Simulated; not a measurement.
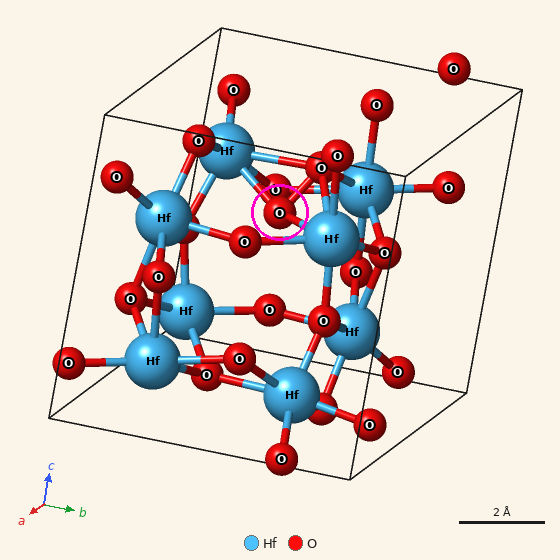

Drawn in the ball-and-stick manner and seen slightly off an axis. Lines trace the edges of the supercell. The host is HfO2, in a cell of 24 sites, and the cell is neutral. A ring marks the defect's site.

### Describe the defect.

An interstitial oxygen atom. It is bonded to two Hf and one O (about 2.1 Å to Hf, 1.5 Å to O). Some metal-metal contacts may not be counted.

The atoms were relaxed in the host's cell with the program, DFT PBE, scalar-relativistic, plane waves, PAW.

Cost: the PBE relaxation behind this (25 atoms in its input) took 2 min on 8 threads of Arm Neoverse V2, with a peak memory of 1.3 GiB. The machine was shared, and the program was a development build.
